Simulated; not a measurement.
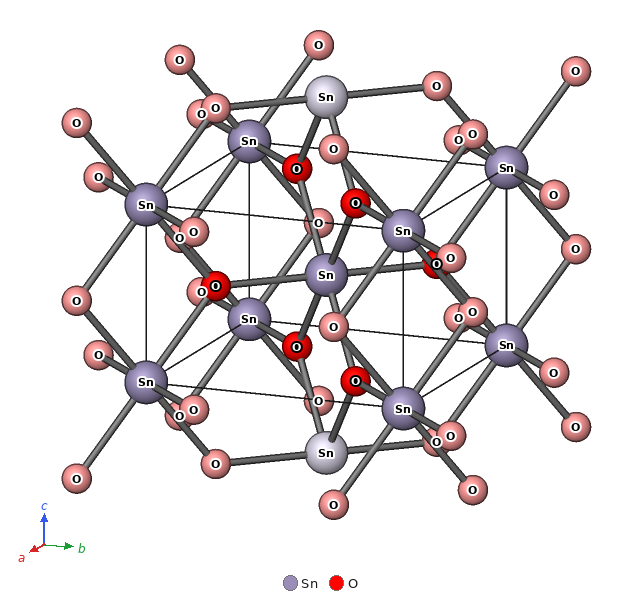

The image is a ball-and-stick drawing of a crystal, viewed slightly off an axis. The lines enclose the unit cell; boundary atoms appear with their images. Atoms outside the box are added where they are bonded to one inside, in fainter colours.

SnO₂, a = 4.760 Å, b = 4.838 Å, c = 3.200 Å, α = 90.00°, β = 90.00°, γ = 90.00°. Strictly the space group is Pnnm (No. 58, within 0.01 Å). It is a distorted form of a primitive tetragonal structure, space group P4_2/mnm (No. 136) within 0.25 Å: rutile. The cell started as a structure based on an entry of the Crystallography Open Database. The cell was then strained or its atoms displaced on purpose. It went into a calculation with the program.

This one geometry was computed with an electronic-structure code (DFT, plane waves, PAW) at three levels of theory: r2SCAN, HSE06 and PBE. It was relaxed with r2SCAN and then strained.

Which level gives the highest pressure at this volume, and what does that say about its equilibrium volume?

Highest: PBE (4.7 GPa), which points to the largest equilibrium volume. Lowest, with the smallest volume: HSE06 (-4.4 GPa). Levels within 0.5 GPa of each other can't be told apart.

How does the band gap change with the level of theory?

PBE: a gap of 0.95 eV, direct; r2SCAN: a gap of 1.61 eV, direct; HSE06: a gap of 2.68 eV, direct.

Collect the results in a table.

| level | cutoff (eV) | k-mesh of the run's cell | gap (eV) | pressure (GPa) |
| --- | --- | --- | --- | --- |
| r2SCAN | 500 | 6×6×8 | 1.61 | -3.0 |
| HSE06 | 420 | 4×4×4 | 2.68 | -4.4 |
| PBE | 420 | 6×6×8 | 0.95 | 4.7 |

Gaps are taken on the k-mesh, the band path or extra points of each run.

Wall-clock times with 6 atoms in the input: PBE single point, 4.7 s; r2SCAN single point, 11 s; HSE06 single point, 86 s. They ran on 4 threads of Intel Xeon Platinum 8259CL (Skylake/Cascade Lake). Launch command: `dft run input.yaml --threads 4 --pin off --max-ram 4608MiB --backend cpu --events-out ev --progress --plain --runs-dir out`. The times give a sense of scale, and aren't a controlled comparison. The hosts were shared with other jobs. The program was a development build.
